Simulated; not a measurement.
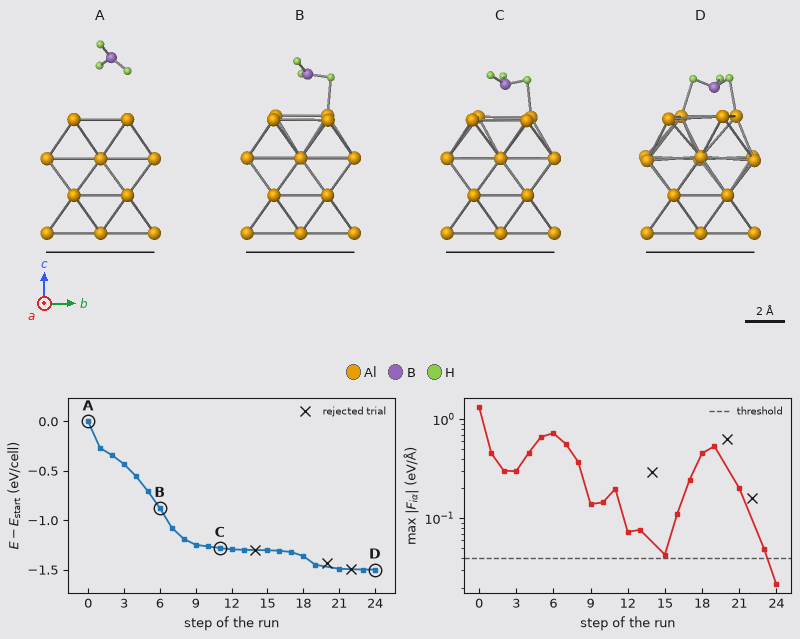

Frames of a constrained relaxation of a slab of composition Al$_{16}$BH$_{3}$ (cut from the Fm-3m phase), marked on the history of the run. Style: ball-and-stick. Shown: the cell of the calculation, outlined in the plane, without the vacuum (origin shifted), along the a axis.

Case: 1 BH3 a cell, tilted, over a top Al site. The slab is the (1 0 0) face of Al with BH3 on it. 8 atoms are held fixed.

Method: DFT PBE+D3(BJ), scalar-relativistic, plane waves, PAW.

Input file:
```yaml
crystal:
  lattice:
    - [5.6324246428, 0.0, 0.0]
    - [0.0, 5.6324246428, 0.0]
    - [0.0, 0.0, 25.3774884892]
  atoms:
    - { symbol: Al, position: [0.25, 0.25, 0.3152400208] }
    - { symbol: Al, position: [0.25, 0.75, 0.3152400208] }
    - { symbol: Al, position: [0.75, 0.25, 0.3152400208] }
    - { symbol: Al, position: [0.75, 0.75, 0.3152400208] }
    - { symbol: Al, position: [0.5, 0.5, 0.3937096783] }
    - { symbol: Al, position: [0.5, 0.0, 0.3937096783] }
    - { symbol: Al, position: [0.0, 0.5, 0.3937096783] }
    - { symbol: Al, position: [0.0, 0.0, 0.3937096783] }
    - { symbol: Al, position: [0.75, 0.75, 0.4695769079] }
    - { symbol: Al, position: [0.75, 0.25, 0.4695769079] }
    - { symbol: Al, position: [0.25, 0.75, 0.4695769079] }
    - { symbol: Al, position: [0.25, 0.25, 0.4695769079] }
    - { symbol: Al, position: [0.0, 0.0, 0.5507116858] }
    - { symbol: Al, position: [0.0, 0.5, 0.5507116858] }
    - { symbol: Al, position: [0.5, 0.0, 0.5507116858] }
    - { symbol: Al, position: [0.5, 0.5, 0.5507116858] }
    - { symbol: B, position: [-0.0788770281, -0.1510436823, 0.6789198022] }
    - { symbol: H, position: [0.0575587772, -0.253925744, 0.7064954231] }
    - { symbol: H, position: [-0.2430108514, -0.2612855684, 0.6623972847] }
    - { symbol: H, position: [0.0, 0.0, 0.6511944424] }
basis:
  ecutwfc: 420
kpoints:
  mp_grid: { grid: [4, 4, 1] }
hamiltonian:
  xc: pbe
  dispersion: d3bj
scf:
  occupations: { method: gaussian, width: 0.1 }
output:
  forces: true
  eigenvalues: true
relax:
  adjacent_minimum: "off"
  f_tol: 0.04
  max_steps: 100
  constraints: [{ sites: [0, 1, 2, 3, 4, 5, 6, 7] }]
efield:
  axis: 3
  dipole_correction: true
  ramp_width: 0.04
```

Run as
```bash
dft run input.yaml --threads 2 --pin off --max-ram 6144MiB --backend cpu --events-out ev --progress --plain --runs-dir out
```

**What happens along the run?**

The atom that moves furthest is H18 (1.99 Å at 24° to the normal (−c side)). By element the largest moves are H 1.99 Å, B 1.59 Å, Al 0.67 Å. The lattice vectors keep their values. Near-neighbour distances that change, for instance: Al14–H18 4.202 → 2.081 Å, Al13–Al16 3.983 → 2.959 Å, Al14–Al15 3.983 → 3.072 Å, Al9–Al13 2.864 → 3.539 Å. Among the angles between lasting bonds that change: Al13–Al15–Al13 180.0° → 151.7°, Al13–Al15–Al16 90.0° → 62.3°, Al16–Al15–Al16 180.0° → 153.0°. After 21 accepted moves (24 points after the start) the energy has fallen by 1.498 eV per cell of the calculation. Largest force component left free by the constraints: 1.3 eV/Å at the start, 0.021 eV/Å at the end. The line search rejected the trial steps at points 14, 20, 22 of the run, counted from 0. From step 0 to 6: B and H atoms move most (0.92 Å), energy −0.875 eV per cell of the calculation. From step 6 to 11: H18 moves most (0.81 Å), energy −0.404 eV per cell of the calculation. From step 11 to 24: H atoms move most (0.95 Å), energy −0.219 eV per cell of the calculation.

```csv
step,"E − E(0), meV/atom","largest force component, eV/Å",note
0,0.00,1.3412,
1,-13.42,0.4518,
2,-17.04,0.3023,
3,-21.55,0.2988,
4,-27.62,0.4564,
5,-35.29,0.6636,
6,-43.74,0.7235,
7,-53.71,0.5640,
8,-59.35,0.3724,
9,-62.35,0.1394,
10,-63.15,0.1445,
11,-63.94,0.1986,
12,-64.65,0.0729,
13,-64.86,0.0764,
14,-64.82,0.2915,rejected
15,-65.10,0.0430,
16,-65.35,0.1112,
17,-66.02,0.2457,
18,-68.03,0.4534,
19,-72.43,0.5339,
20,-71.34,0.6360,rejected
21,-74.48,0.2020,
22,-74.47,0.1613,rejected
23,-74.85,0.0494,
24,-74.89,0.0215,
```

Limits of the set-up: the periodic images lie only 5.6 Å apart, so the values are limited by the cell's size.

Run time: the PBE+D3(BJ) relaxation behind this (20 atoms in its input) took 8 min of wall time on 2 threads of Arm Neoverse V1, with a peak memory of 1.1 GiB. The host was shared, so the time is rough. The program was a development build.
